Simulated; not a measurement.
System: SbPt, space group P6_3/mmc (No. 194).

The given structure:
```
Pt Sb
1.0
     4.12000    0.00000    0.00000
    -2.06000    3.56802    0.00000
     0.00000    0.00000    5.47000
Pt Sb
2 2
Direct
  0.00000 0.00000 0.50000
  0.00000 0.00000 0.00000
  0.66667 0.33333 0.75000
  0.33333 0.66667 0.25000
```

Computed with an electronic-structure code: plane-wave DFT, no spin polarisation; energies at scaled volumes of the given cell, shape and fractions fixed, counted from the fit's minimum, third-order Birch-Murnaghan fit. Level: PBEsol.

```json
{"setting": "k mesh", "value": "8×8×5"}
{"setting": "occupations", "value": "Fermi–Dirac"}
{"setting": "smearing width", "value": "0.05 eV"}
{"setting": "potentials", "value": "built-in PAW"}
{"setting": "wave cutoff", "value": "420 eV"}
{"setting": "density cutoff", "value": "1680 eV"}
```

What does the calculation give for the energy and pressure against volume? The volume takes the values 18.90, 19.30, 19.70, 20.10, 20.50, 20.91, 21.31 Å³/atom.

A third-order Birch–Murnaghan fit gives V0 = 20.61 Å³/atom, B0 = 137 GPa and B′ = 5.1. The energy is 72.60 meV/atom at volume 18.90 Å³/atom and 9.55 meV/atom at 21.31 Å³/atom; the lowest computed point is at volume 20.50 Å³/atom (0.23 meV/atom), and no other minimum shows. The pressure falls from 14.89 GPa at volume 18.90 Å³/atom to −4.26 GPa at 21.31 Å³/atom, and changes sign near 20.61 Å³/atom.

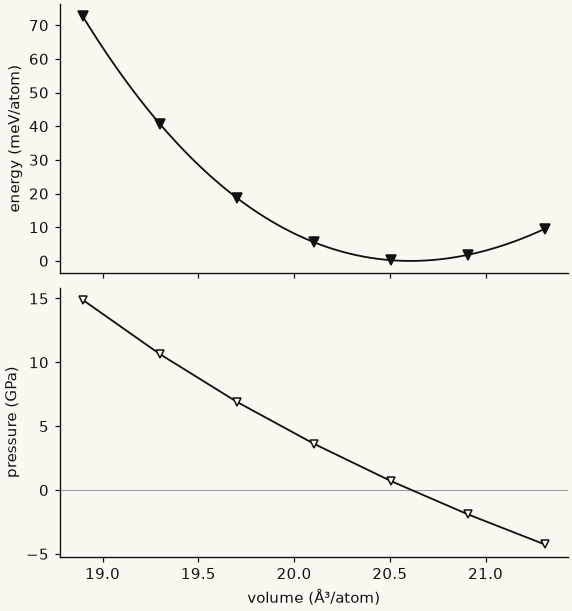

Note: spin-orbit coupling left out, heavy elements; the atomic fractions, and in a volume scan the shape, are frozen while scaling, which makes layered, chain and framework solids too stiff.

Cost: the PBEsol equation of state behind this (4 atoms in its input) took 20 s of wall time on 2 threads of Arm Neoverse V1. The host was shared with other jobs. The program was a development build.
